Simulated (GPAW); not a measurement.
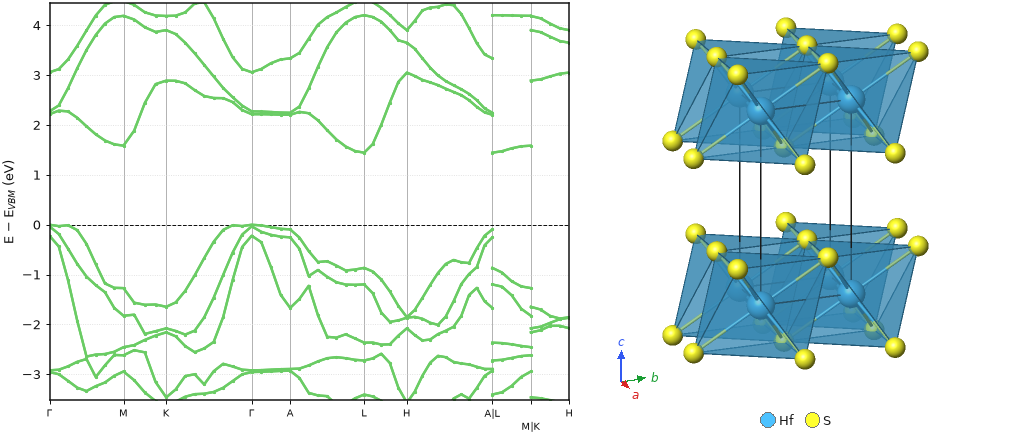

Band structure, beside the structure. Energies are counted from the top of the valence band.

System: CdI2-type HfS₂, space group P-3m1 (No. 164), 3 atoms in the cell.

Space group P-3m1 (No. 164). a = 3.640 Å, b = 3.640 Å, c = 6.056 Å, α = 90.00°, β = 90.00°, γ = 120.00°
| atom | site | symmetry | x | y | z |
| --- | --- | --- | --- | --- | --- |
| Hf | 1a | -3m. | 0.0000 | 0.0000 | 0.0000 |
| S | 2d | 3m. | 0.3333 | 0.6667 | 0.2360 |

Level of theory: SCAN, GPAW PAW data sets (gpaw-data 1.2.1), spin-orbit coupling, no magnetisation, 6×6×3 k mesh, 600 eV cutoff, Fermi-Dirac smearing of 0.05 eV; code GPAW 26.7.0.

What does the band structure say about the gap?

Answer. The bands leave a gap. The gap along this path is 1.44 eV and indirect, from the valence-band top at Γ to the conduction-band bottom at L; the smallest direct gap is 2.22 eV, at Γ. At A the top valence band lies only 0.09 eV lower.

How much do the top valence band and the lowest conduction band disperse along the path?

Answer. The top valence band spans 1.9 eV and the lowest conduction band 1.6 eV.

What are the direct gaps at K, Γ and A?

Answer. The direct gaps are 4.54 eV at K, 2.22 eV at Γ and 2.30 eV at A.

Spin-orbit coupling was added after a scalar SCF, so levels and gaps hold it while energy, forces, pressure and moments don't. This program's spin-orbit splittings come out too wide for heavy elements. The PAW data sets were made with another functional. LDA, GGA and most meta-GGA functionals understate gaps. The cell is a database's computed one.

Run time: the SCAN band structure behind this (3 atoms in its input) took 2.2 min on one thread of Intel Xeon Platinum 8488C (Sapphire Rapids). The host was shared with other jobs, which can slow a run.
